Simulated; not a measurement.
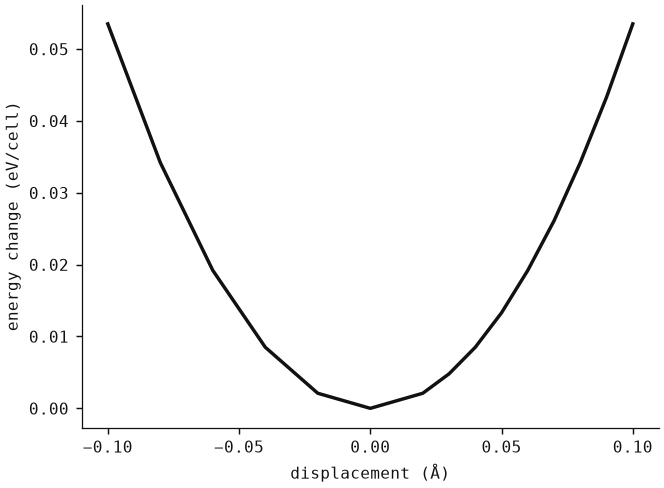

The figure shows the energy change against displacement for AlP, space group F-43m (No. 216).

Starting cell:
```xyz
8
Lattice="5.5068 0.0000 0.0000 0.0000 -5.5068 0.0000 0.0000 0.0000 -5.5068" Properties=species:S:1:pos:R:3 pbc="T T T"
Al    0.0000    0.0000    0.0000
Al    2.7534   -2.7534    0.0000
Al    2.7534    0.0000   -2.7534
Al    0.0000   -2.7534   -2.7534
P     4.1301   -4.1301   -4.1301
P     1.3767   -1.3767   -4.1301
P     1.3767   -4.1301   -1.3767
P     4.1301   -1.3767   -1.3767
```

How it was computed, with an electronic-structure code: one atom of a crystal moved along a line, all else fixed, by plane-wave density functional theory with PAW datasets, free energies less that of the undisturbed cell, pressure positive in compression; scalar-relativistic. Level: PBE, no spin polarisation.

wave cutoff 420 eV; k mesh 6×6×6; occupations Gaussian; smearing width 0.05 eV; k shift (0, 0, 0) (mesh steps); start relaxed; moved atom 1; direction (−0.7071, 0.7071, 0) (Cartesian unit vector).

The points at displacement −0.08, −0.04, 0.02, 0.06 and 0.1 follow from computed ones by symmetry.

From this curve and the settings, what does the calculation give for the force along the direction (sum over moved atoms), pressure and gap on the k mesh at the same points?

The force along the direction (sum over moved atoms) falls from 1.07 eV/Å at displacement −0.10 Å to −1.07 eV/Å at 0.10 Å, and changes sign near 0.00 Å. The pressure goes from 0.131 GPa at displacement −0.10 Å to 0.131 GPa at 0.10 Å, not monotonically, with a low of 0.040 GPa at 0.00 Å. The gap on the k mesh stays open and runs from 1.417 eV at displacement −0.10 Å to 1.417 eV at 0.10 Å, with its largest value, 1.632 eV, at 0.00 Å.

```json
{"displacement (Å)": "-0.10", "force along the direction (sum over moved atoms) (eV/Å)": "1.07", "pressure (GPa)": "0.131", "gap on the k mesh (eV)": "1.417"}
{"displacement (Å)": "-0.08", "force along the direction (sum over moved atoms) (eV/Å)": "0.86", "pressure (GPa)": "0.098", "gap on the k mesh (eV)": "1.462"}
{"displacement (Å)": "-0.06", "force along the direction (sum over moved atoms) (eV/Å)": "0.64", "pressure (GPa)": "0.073", "gap on the k mesh (eV)": "1.506"}
{"displacement (Å)": "-0.04", "force along the direction (sum over moved atoms) (eV/Å)": "0.43", "pressure (GPa)": "0.055", "gap on the k mesh (eV)": "1.549"}
{"displacement (Å)": "-0.02", "force along the direction (sum over moved atoms) (eV/Å)": "0.21", "pressure (GPa)": "0.044", "gap on the k mesh (eV)": "1.591"}
{"displacement (Å)": "0.00", "force along the direction (sum over moved atoms) (eV/Å)": "0.00", "pressure (GPa)": "0.040", "gap on the k mesh (eV)": "1.632"}
{"displacement (Å)": "0.02", "force along the direction (sum over moved atoms) (eV/Å)": "-0.21", "pressure (GPa)": "0.044", "gap on the k mesh (eV)": "1.591"}
{"displacement (Å)": "0.03", "force along the direction (sum over moved atoms) (eV/Å)": "-0.32", "pressure (GPa)": "0.048", "gap on the k mesh (eV)": "1.570"}
{"displacement (Å)": "0.04", "force along the direction (sum over moved atoms) (eV/Å)": "-0.43", "pressure (GPa)": "0.055", "gap on the k mesh (eV)": "1.549"}
{"displacement (Å)": "0.05", "force along the direction (sum over moved atoms) (eV/Å)": "-0.53", "pressure (GPa)": "0.063", "gap on the k mesh (eV)": "1.528"}
{"displacement (Å)": "0.06", "force along the direction (sum over moved atoms) (eV/Å)": "-0.64", "pressure (GPa)": "0.073", "gap on the k mesh (eV)": "1.506"}
{"displacement (Å)": "0.07", "force along the direction (sum over moved atoms) (eV/Å)": "-0.75", "pressure (GPa)": "0.085", "gap on the k mesh (eV)": "1.484"}
{"displacement (Å)": "0.08", "force along the direction (sum over moved atoms) (eV/Å)": "-0.86", "pressure (GPa)": "0.098", "gap on the k mesh (eV)": "1.462"}
{"displacement (Å)": "0.09", "force along the direction (sum over moved atoms) (eV/Å)": "-0.96", "pressure (GPa)": "0.114", "gap on the k mesh (eV)": "1.440"}
{"displacement (Å)": "0.10", "force along the direction (sum over moved atoms) (eV/Å)": "-1.07", "pressure (GPa)": "0.131", "gap on the k mesh (eV)": "1.417"}
```

Run times: 10 of the runs behind this (PBE single point; inputs of 8 atoms) took 6.1 to 30 s of wall time each (median 21 s), on one thread of Arm Neoverse V2. Launch command: `dft run input.yaml --threads 1 --pin off --max-ram 2560MiB --backend cpu --events-out ev --progress --plain --runs-dir out`. The hosts were shared, and the program was a development build.
